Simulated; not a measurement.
**Single-point calculation of Ti₁₆O₃₁F (part 3 of 3)**

Ti₁₆O₃₁F (defect cell, 48 atoms in the cell); DFT PBE, scalar-relativistic, plane waves, PAW, spin-polarised; cutoff 420 eV, 2×2×1 k-mesh, Gaussian smearing of 0.05 eV, collinear spins. The structure derives from a Materials Project entry.

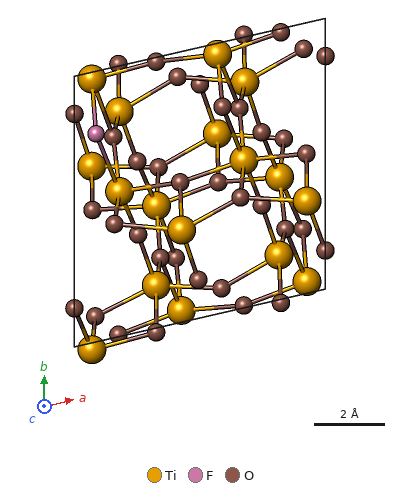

Figure 1. The structure (ball-and-stick view of the cell of the calculation, along the c axis). An atom can appear more than once, as a periodic image.

Output, continued:
```
  k-point 2 ↑: bands = ["-49.9637", "-49.9369", "-49.9213", "-49.9012", "-49.8701", "-49.8511", "-49.7915", "-49.7699", "-49.7665", "-49.7634", "-49.7439", "-49.7387", "-49.7223", "-49.7105", "-49.6992", "-49.6934", "-26.4264", "-26.3675", "-26.3292", "-26.2952", "-26.2685", "-26.2586", "-26.2480", "-26.2415", "-26.2277", "-26.2245", "-26.2143", "-26.1969", "-26.1812", "-26.1646", "-26.1570", "-26.1464", "-26.1409", "-26.1332", "-26.1264", "-26.1248", "-26.1156", "-26.1128", "-26.1094", "-26.1068",
      "-26.0990", "-26.0821", "-26.0776", "-26.0724", "-26.0663", "-26.0447", "-26.0402", "-26.0325", "-26.0270", "-26.0178", "-26.0107", "-26.0030", "-25.9944", "-25.9894", "-25.9800", "-25.9776", "-25.9652", "-25.9518", "-25.9513", "-25.9436", "-25.9286", "-25.9158", "-25.9088", "-25.8833", "-16.2924", "-10.9085", "-10.8894", "-10.7076", "-10.6246", "-10.3902", "-10.3663", "-10.3094", "-10.2450", "-10.0849", "-10.0508", "-10.0302", "-10.0130", "-9.9949", "-9.9446", "-9.9161",
      "-9.8965", "-9.8643", "-9.8532", "-9.8145", "-9.7881", "-9.7073", "-9.6837", "-9.6749", "-9.6425", "-9.6357", "-9.5983", "-9.5843", "-9.5613", "-9.5469", "-9.5284", "-9.5117", "0.8900", "1.5328", "1.7002", "1.7680", "1.8102", "1.8645", "1.9076", "2.0349", "2.0758", "2.0978", "2.1423", "2.2634", "2.3079", "2.3306", "2.3534", "2.3669", "2.3937", "2.4153", "2.4720", "2.5410", "2.6202", "2.6527", "2.6800", "2.7050",
      "2.7860", "2.8128", "2.8809", "2.9466", "3.0066", "3.0248", "3.0906", "3.1238", "3.2030", "3.2385", "3.2624", "3.2955", "3.3059", "3.3711", "3.4774", "3.4907", "3.5473", "3.5677", "3.6002", "3.6589", "3.7447", "3.7816", "3.8238", "3.9069", "3.9155", "3.9950", "4.0092", "4.0576", "4.0898", "4.1393", "4.1876", "4.2331", "4.2882", "4.3176", "4.3382", "4.4238", "4.4695", "4.5119", "4.5143", "4.6435",
      "4.6965", "4.7033", "4.7290", "4.7739", "4.7933", "4.8488", "4.8983", "4.9758", "5.0192", "5.0303", "5.0700", "5.1542", "5.1767", "5.2223", "5.2981", "5.3700", "5.4266", "5.5129", "5.5461", "5.5648", "5.5998", "5.6822", "5.7724", "5.8312", "5.8523", "5.8885", "5.9158", "5.9481", "6.0027", "6.0126", "6.0798", "6.0970", "9.2612", "9.2777", "9.3004", "9.3469", "9.3778", "9.4181", "9.4561", "9.4879",
      "9.5082", "9.5437", "9.5641", "9.5668", "9.6223", "9.6732", "9.6934", "9.7251", "9.7429", "9.7740", "9.7866", "9.8173", "9.8437", "9.9401", "9.9582", "9.9793", "9.9904", "10.2003", "10.2652", "10.2965", "10.3087", "10.3279", "10.3542", "10.4549", "10.4965", "10.5733", "10.6030", "10.6123", "10.6446", "10.6646", "10.6946", "10.7226", "10.7525", "10.8033", "10.8248", "10.8613", "10.9380", "10.9918", "11.0046", "11.0174",
      "11.3451"]
  k-point 3 ↓: bands = ["-49.9637", "-49.9369", "-49.9213", "-49.9013", "-49.8700", "-49.8512", "-49.7915", "-49.7699", "-49.7665", "-49.7634", "-49.7439", "-49.7385", "-49.7228", "-49.7103", "-49.6992", "-49.6933", "-26.4241", "-26.3748", "-26.3309", "-26.2814", "-26.2717", "-26.2597", "-26.2496", "-26.2369", "-26.2351", "-26.2239", "-26.1999", "-26.1876", "-26.1854", "-26.1719", "-26.1668", "-26.1493", "-26.1454", "-26.1322", "-26.1301", "-26.1209", "-26.1189", "-26.1147", "-26.1124", "-26.1003",
      "-26.0931", "-26.0866", "-26.0768", "-26.0710", "-26.0597", "-26.0416", "-26.0376", "-26.0348", "-26.0302", "-26.0198", "-26.0108", "-26.0051", "-25.9962", "-25.9878", "-25.9842", "-25.9771", "-25.9612", "-25.9558", "-25.9480", "-25.9420", "-25.9299", "-25.9128", "-25.9112", "-25.8835", "-16.2923", "-10.8621", "-10.7901", "-10.7489", "-10.7197", "-10.3885", "-10.3128", "-10.3051", "-10.2683", "-10.1083", "-10.0882", "-10.0608", "-10.0585", "-10.0043", "-9.9506", "-9.9276",
      "-9.9012", "-9.8735", "-9.8385", "-9.8204", "-9.7544", "-9.7004", "-9.6706", "-9.6587", "-9.6521", "-9.6222", "-9.5998", "-9.5915", "-9.5563", "-9.5350", "-9.5061", "-9.4922", "0.8909", "1.5189", "1.6876", "1.7534", "1.8119", "1.8730", "1.9418", "2.0780", "2.1083", "2.1142", "2.1755", "2.2294", "2.2635", "2.2899", "2.3331", "2.3687", "2.3951", "2.4105", "2.4437", "2.5330", "2.5890", "2.6703", "2.6964", "2.7661",
      "2.8063", "2.8612", "2.9007", "2.9561", "2.9619", "3.0511", "3.0942", "3.1148", "3.1764", "3.2102", "3.2349", "3.2893", "3.2996", "3.3313", "3.3832", "3.4240", "3.4868", "3.6312", "3.6690", "3.7561", "3.7733", "3.8287", "3.8804", "3.9209", "3.9290", "3.9690", "4.0091", "4.0377", "4.0835", "4.0880", "4.1516", "4.1897", "4.2409", "4.2813", "4.2977", "4.4172", "4.5020", "4.5324", "4.5819", "4.6153",
      "4.6850", "4.7040", "4.7495", "4.7923", "4.8214", "4.9305", "4.9781", "4.9880", "5.0229", "5.0536", "5.1216", "5.1269", "5.2025", "5.2851", "5.3544", "5.3705", "5.4797", "5.5020", "5.5670", "5.6013", "5.6117", "5.7129", "5.7279", "5.7360", "5.8276", "5.8336", "5.8769", "5.9041", "5.9186", "5.9577", "6.0132", "6.0160", "9.2471", "9.2582", "9.3061", "9.3542", "9.4057", "9.4345", "9.4738", "9.5032",
      "9.5302", "9.5528", "9.5647", "9.5920", "9.6029", "9.6364", "9.6688", "9.6954", "9.7539", "9.7631", "9.7834", "9.8066", "9.8829", "9.9187", "9.9345", "9.9620", "9.9807", "10.2243", "10.2734", "10.3111", "10.3471", "10.3805", "10.4354", "10.4444", "10.4942", "10.5345", "10.5855", "10.5963", "10.6799", "10.6811", "10.7111", "10.7182", "10.7631", "10.7747", "10.8016", "10.8566", "10.8892", "10.9114", "10.9357", "10.9676",
      "11.3847"]
--- Löwdin populations: 48 sites ---
  site symbol       q [e]    m [muB]
     0     Ti     10.6644     0.0000
     1     Ti     10.6633     0.0000
     2     Ti     10.6722    -0.0000
     3     Ti     10.6676     0.0000
     4     Ti     10.6594     0.0000
     5     Ti     10.6469     0.0000
     6     Ti     10.6567     0.0000
     7     Ti     10.6452     0.0000
     8     Ti     10.6542     0.0000
     9     Ti     10.6674     0.0000
    10     Ti     10.6787     0.0000
    11     Ti     10.6822     0.0000
    12     Ti     10.6420    -0.0000
    13     Ti     10.6523     0.0000
    14     Ti     10.6632     0.0000
    15     Ti     10.6536     0.0000
    16      F      7.4756    -0.0000
    17      O      6.6322    -0.0000
    18      O      6.6388    -0.0000
    19      O      6.6374    -0.0000
    20      O      6.6586    -0.0000
    21      O      6.6618    -0.0000
    22      O      6.6639    -0.0000
    23      O      6.6660    -0.0000
    24      O      6.5448    -0.0000
    25      O      6.5401    -0.0000
    26      O      6.5350    -0.0000
    27      O      6.5456    -0.0000
    28      O      6.6604    -0.0000
    29      O      6.6517     0.0000
    30      O      6.6387    -0.0000
    31      O      6.6527    -0.0000
    32      O      6.6743    -0.0000
    33      O      6.7068    -0.0000
    34      O      6.6851    -0.0000
    35      O      6.7074    -0.0000
    36      O      6.5425    -0.0000
    37      O      6.5439    -0.0000
    38      O      6.5481     0.0000
    39      O      6.5485    -0.0000
    40      O      6.7150    -0.0000
    41      O      6.7141    -0.0000
    42      O      6.7038    -0.0000
    43      O      6.7087    -0.0000
    44      O      6.6329    -0.0000
    45      O      6.6421    -0.0000
    46      O      6.6486    -0.0000
    47      O      6.6500    -0.0000
  spilling = 0.003261 (of n_electrons = 385.000000)
--- Bader charges: 48 sites ---
  site symbol  charge [e]  shift [e]    m [muB]
     0     Ti      2.2323     0.0056     0.0000
     1     Ti      2.2391     0.0055     0.0000
     2     Ti      2.2286     0.0053     0.0000
     3     Ti      2.2324     0.0052     0.0000
     4     Ti      2.2284     0.0054     0.0000
     5     Ti      2.2547     0.0044     0.0000
     6     Ti      2.2449     0.0044     0.0000
     7     Ti      2.2566     0.0042     0.0000
     8     Ti      2.2408     0.0058     0.0000
     9     Ti      2.2363     0.0057     0.0000
    10     Ti      2.2273     0.0052     0.0000
    11     Ti      2.2171     0.0056     0.0000
    12     Ti      2.2472     0.0045     0.0000
    13     Ti      2.2528     0.0046     0.0000
    14     Ti      2.2385     0.0046     0.0000
    15     Ti      2.2503     0.0047     0.0000
    16      F     -0.7538     0.0002     0.0000
    17      O     -1.1367     0.0026     0.0000
    18      O     -1.1401     0.0025     0.0000
    19      O     -1.1414     0.0026     0.0000
    20      O     -1.1421     0.0018     0.0000
    21      O     -1.1449     0.0017     0.0000
    22      O     -1.1493     0.0018     0.0000
    23      O     -1.1510     0.0018     0.0000
    24      O     -1.0290     0.0046     0.0000
    25      O     -1.0300     0.0047     0.0000
    26      O     -1.0339     0.0051     0.0000
    27      O     -1.0364     0.0046     0.0000
    28      O     -1.1506     0.0022     0.0000
    29      O     -1.1480     0.0022     0.0000
    30      O     -1.1363     0.0024     0.0000
    31      O     -1.1478     0.0022     0.0000
    32      O     -1.1975     0.0017     0.0000
    33      O     -1.2090     0.0013     0.0000
    34      O     -1.2007     0.0017     0.0000
    35      O     -1.2095     0.0013     0.0000
    36      O     -1.0313     0.0047     0.0000
    37      O     -1.0326     0.0046     0.0000
    38      O     -1.0383     0.0046     0.0000
    39      O     -1.0364     0.0046     0.0000
    40      O     -1.2160     0.0011     0.0000
    41      O     -1.2143     0.0011     0.0000
    42      O     -1.2098     0.0013     0.0000
    43      O     -1.2073     0.0013     0.0000
    44      O     -1.1333     0.0022     0.0000
    45      O     -1.1362     0.0021     0.0000
    46      O     -1.1411     0.0020     0.0000
    47      O     -1.1425     0.0020     0.0000
  estimated error of the sums over rays = 5.9e-4 e
```

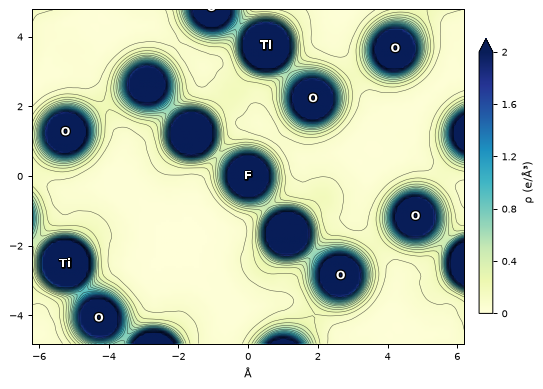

Figure 2. Valence electron density on the (111) plane of the calculation cell. The section cuts through Ti, F and O sites. Ti–O (1.87 Å): ρ at the midpoint is about 0.88 e/Å³. Ti–O (1.87 Å): the density is about 0.88 e/Å³ at the midpoint. Ti–O (1.94 Å): the density is about 0.73 e/Å³ at the midpoint. The density dies away to nearly zero in the voids. The fields are those of the smooth PAW valence density.

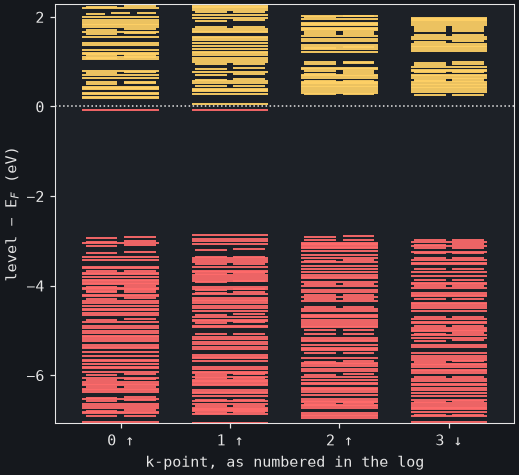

Figure 3. Kohn–Sham levels near the Fermi level (dotted) at the few k-points that the log prints; levels within 0.02 eV of each other stand side by side. The system is metallic on the full mesh.

Results in brief:

- outcome: converged
- electrons treated: 385
- free energy: −58461.0128 eV
- Fermi energy: 8.992 eV
- gap on the k-point mesh: none (metallic)
- net moment of the cell: 0.00 μB
- integrated absolute moment: 0.00 μB
- largest force (length of the vector): 0.033 eV/Å
- wall time: 3.4 min (CPU time 13 min)
- peak memory: 3 GiB

Warnings of the run: starting moments were lost or changed. The k-point mesh may be coarse for a cell of this size, so the results may not be converged.
